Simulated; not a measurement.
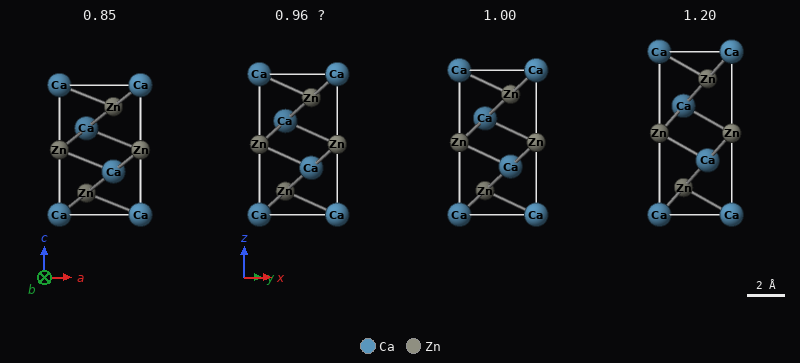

Crystalline CaZn (R-3m): the ratio of the cell's length along z to its lengths across, counted as 1 for the reference, is changed at fixed volume (a c/a path), with the atoms kept at their fractional coordinates. x, y and z are the Cartesian axes of the input. Style: ball-and-stick. Shown: the conventional cell (3 times the calculation's cell), along the b axis. Lengths and directions refer to the drawn axes.

Theory: DFT PBEsol, scalar-relativistic, plane waves, PAW. Set-up: plane-wave cutoff 420 eV; k-point mesh 15 × 15 × 15; occupations gaussian; smearing width 0.15 eV; no spin polarisation. Energies (free energies at the smearing named) are counted from the cell as listed in its source, which wasn't relaxed.

| axial ratio over its reference value | ΔE (meV/atom) |
| --- | --- |
| 0.85 | −75.8 |
| 0.92 | −40.0 |
| 0.96 | ? |
| 1.00 | 0.0 |
| 1.10 | 31.8 |
| 1.20 | 44.2 |

**One row is withheld. What is its energy?**

A straight line between the two neighbours gives −20.0 meV/atom. A cubic through the four nearest rows (0.85, 0.92, 1.00, 1.10) gives, with Lagrange weights, (−0.0853)(−75.8) + (0.6111)(−40.0) + (0.5133)(0.0) + (−0.0391)(31.8) = −19.2 meV/atom. The calculation gives −19.1 meV/atom, so the cubic is 0.1 meV/atom too low and the straight line 0.9 meV/atom too low, as the curve bends downwards here.

The whole profile:

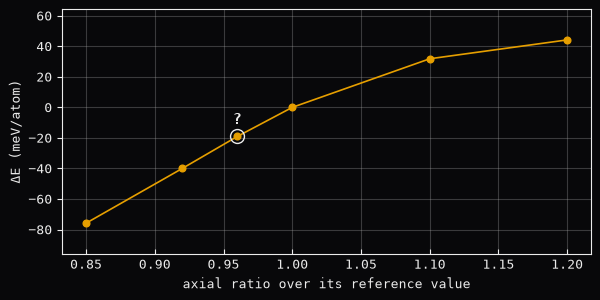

Time and hardware: 6 of the runs behind this (PBEsol single point; inputs of 2 atoms) took 13 to 18 s of wall time each (median 13 s), on one thread (processor not recorded). The program was a development build.
